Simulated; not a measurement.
# Calculations on MgAu

## 1. A change

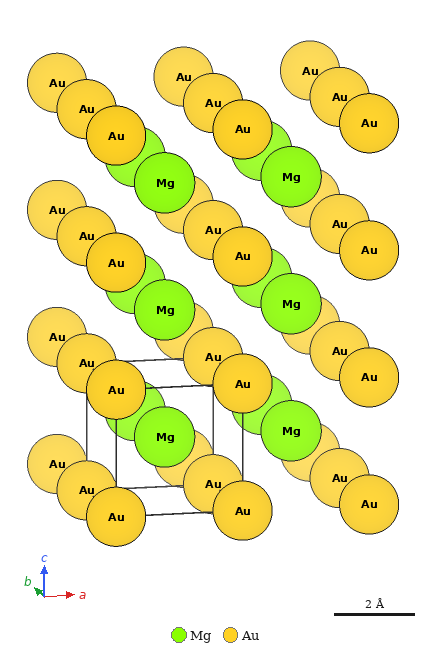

This is solid MgAu (set up in Pm-3m). The picture is a spheres-only view of the cell of the calculation, repeated 2 × 2 × 3 with one cell outlined, seen slightly off an axis.

Theory: DFT r2SCAN, scalar-relativistic, plane waves, PAW. Settings: plane-wave cutoff 500 eV; k-point mesh 14 × 14 × 14; occupations gaussian; smearing width 0.1 eV; no spin polarisation.

Change: All lengths are scaled by +2.0 % (volume +6.0 %), the atoms keeping their fractional coordinates. No relaxation follows.

### What is the effect?

Energy change: +16.3 meV per atom. The pressure goes from 0.0 to −4.7 GPa. All forces vanish by symmetry. Both are metals. Some distances before and after: Au–Mg 2.833 → 2.889 Å. The space group stays Pm-3m (No. 221).

The changed structure in the same view:

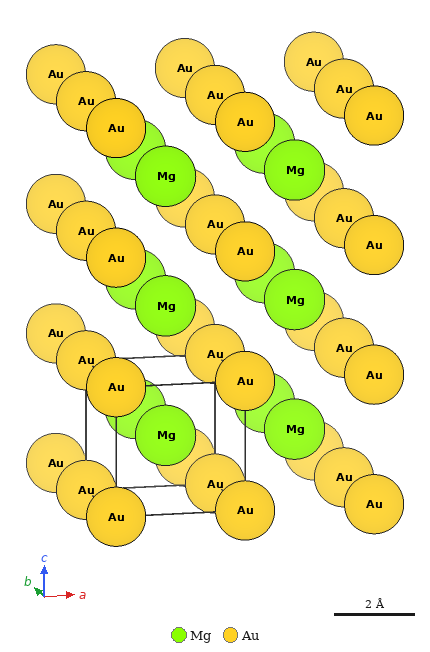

## 2. A change

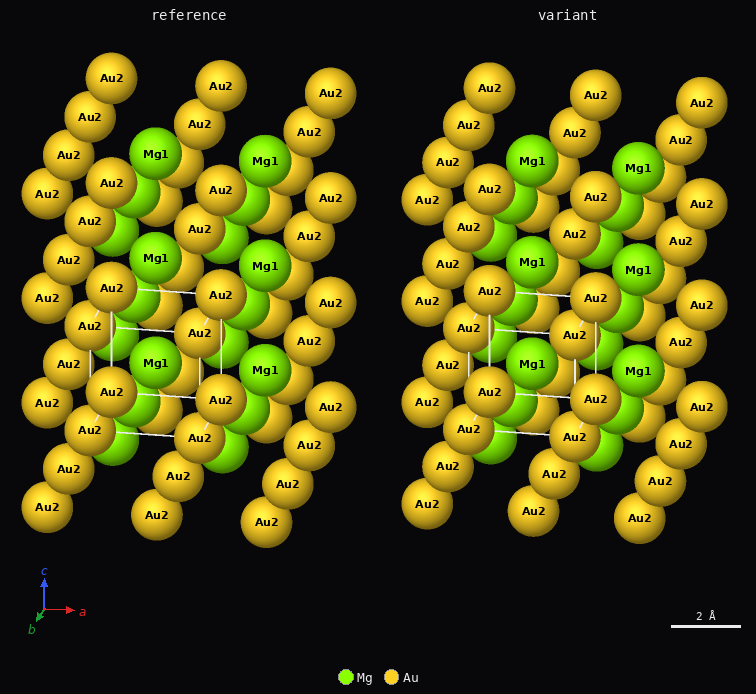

Left: a crystal of MgAu (set up in Pm-3m). Right: the same structure after one change, at the same scale. The picture is a spheres-only view of the cell of the calculation, repeated 2 × 3 × 3 with one cell outlined, seen from a free direction.

Level of theory: DFT r2SCAN, scalar-relativistic, plane waves, PAW. (plane-wave cutoff 500 eV; k-point mesh 14 × 14 × 14; occupations gaussian; smearing width 0.1 eV; no spin polarisation)

### What distinguishes the right structure from the left one?

All lengths are scaled by −3.1 % (volume −9.0 %), the atoms keeping their fractional coordinates. No relaxation follows.

### How do the computed properties respond?

It costs 48.8 meV per atom. Pressure: 0.0 GPa before, 10.9 GPa after. All forces vanish by symmetry. It is metallic before and after. Among the bonded contacts that change: Au–Mg 2.833 → 2.746 Å. The space group stays Pm-3m (No. 221).

## 3. Softest mode

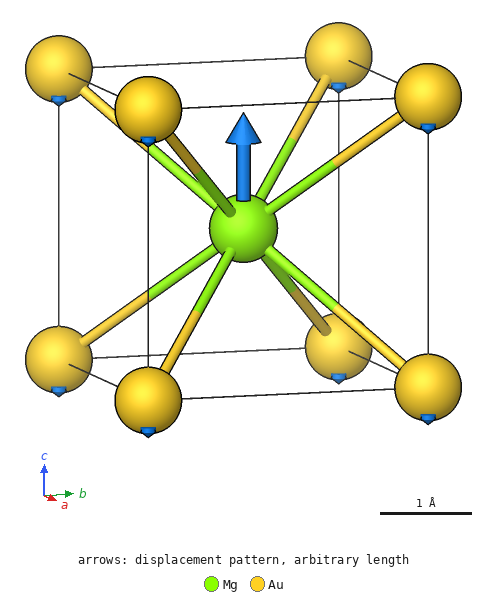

The lowest optical mode of a crystal of MgAu, space group Pm-3m (No. 221), at the zone centre. Displacements are drawn as blue arrows; their common scale and sign are arbitrary. Style: ball-and-stick. Shown: the cell of the calculation, slightly off an axis.

Level of theory: DFT PBEsol, scalar-relativistic, plane waves, PAW. Settings: plane-wave cutoff 420 eV; k-point mesh 14 × 14 × 14; occupations fermi dirac; smearing width 0.15 eV; no spin polarisation.

The frequencies depend somewhat on the k-mesh and the smearing.

### Is this crystal at a minimum with respect to the drawn distortion?

Yes: this softest mode has a real frequency, and so have all others here. That speaks for this wave vector alone: the rest of the zone isn't judged here. This is the T₁u mode (triply degenerate; one member of the set is drawn) at 205 cm⁻¹, the only optical level, infrared-active by symmetry. The Mg sublattice moves against the Au sublattice, along c; the kinetic energy is shared as Mg 89 %, Au 11 %. In this calculation the crystal has no gap, so free carriers would screen its infrared response.

Wall-clock times: r2SCAN single point (3 runs, 2 atoms), 8.7 to 30 s each; r2SCAN cell relaxation (2 atoms), 36 s; PBEsol phonon run, 47 s. They ran on one thread of Arm Neoverse V1. Launch command of the longest: `dft run input.yaml --threads 1 --pin off --max-ram 3072MiB --backend cpu --events-out ev --progress --plain --runs-dir out`. Each time covers all that its run computed. The hosts were shared with other jobs. The program was a development build.
